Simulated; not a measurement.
```
CELL_PARAMETERS angstrom
0.00000 -10.05336 0.00000
-5.59114 -5.02668 -6.74304
5.59114 -5.02668 -6.74304
ATOMIC_POSITIONS crystal
C 0.99666 0.00745 0.99463
C 0.25686 0.74961 0.24961
C 0.99666 0.49463 0.50745
C 0.50650 0.01274 0.98648
C 0.73406 0.75629 0.25629
C 0.50650 0.48648 0.51274
C 0.24569 0.24827 0.74827
C 0.79769 0.23571 0.73571
C 0.23507 0.51452 0.01452
C 0.49558 0.25100 0.25326
C 0.24869 0.99581 0.49581
C 0.74989 0.50512 0.00512
C 0.99843 0.25194 0.25033
C 0.76386 0.98569 0.48569
C 0.49558 0.75326 0.75100
C 0.99843 0.75033 0.75194
Se 0.59197 0.28071 0.78071
O 0.85224 0.05246 0.05653
O 0.58952 0.81189 0.31189
O 0.10528 0.31585 0.81585
O 0.35906 0.06405 0.03189
O 0.11190 0.79748 0.29748
O 0.85224 0.55653 0.55246
O 0.35906 0.53189 0.56405
O 0.87907 0.70163 0.20163
O 0.14173 0.43690 0.45980
O 0.94132 0.20362 0.70362
O 0.40156 0.70114 0.20114
O 0.64430 0.46983 0.42242
O 0.38594 0.18077 0.68077
O 0.14173 0.95980 0.93690
O 0.64430 0.92242 0.96983
O 0.27738 0.56590 0.06590
O 0.54943 0.29441 0.30043
O 0.30617 0.03895 0.53895
O 0.80457 0.54992 0.04992
O 0.03945 0.30324 0.30295
O 0.81804 0.03066 0.53066
O 0.54943 0.80043 0.79441
O 0.03945 0.80295 0.80324
O 0.19187 0.46369 0.96369
O 0.44155 0.20801 0.20594
O 0.19249 0.95176 0.45176
O 0.69559 0.46008 0.96008
O 0.95802 0.20015 0.19753
O 0.70957 0.94057 0.44057
O 0.44155 0.70594 0.70801
O 0.95802 0.69753 0.70015
```

Spin-polarised.

Theory: DFT PBE+D3(BJ), scalar-relativistic, plane waves, PAW.

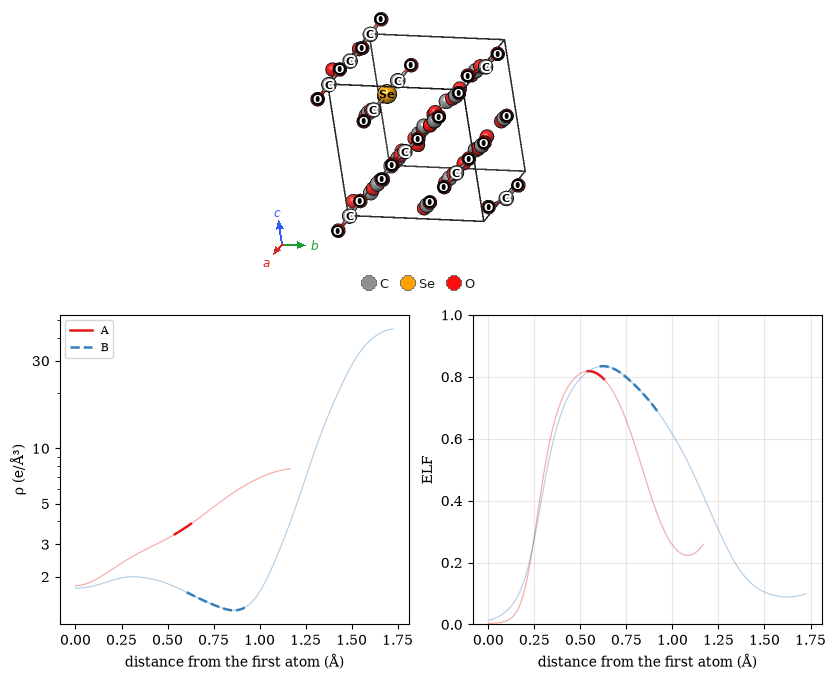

C₁₆SeO₃₁ (cell charge −1, with a compensating background) (cell with a defect). Valence electron density and ELF along straight lines between neighbouring atoms. Thin, pale parts lie inside the atomic spheres. The structure is drawn too.

In a PAW calculation such maps are meaningful between the atoms, not at the nuclei.

**Which curve belongs to which contact (C–O and C–Se)? The first atom named is at distance zero.**

Curve A: C–O (1.17 Å): the density is about 3.6 e/Å³ at the midpoint; the ELF peaks at about 0.80 between the atoms (inside overlapping PAW spheres, so only a guide) (a short, multiple covalent bond). Curve B: C–Se (1.73 Å): the density is about 1.3 e/Å³ at the midpoint; the ELF peaks at about 0.85 between the atoms: localised, covalent bonding.

Timing: the PBE+D3(BJ) relaxation behind this (48 atoms in its input) took 29 min (wall time) on 4 threads of Arm Neoverse V1, with a peak memory of 3.5 GiB. Command: `dft run input.yaml --threads 4 --pin off --max-ram 6144MiB --backend cpu --events-out ev --progress --plain --runs-dir out`. The host was shared with other jobs. The program was a development build.
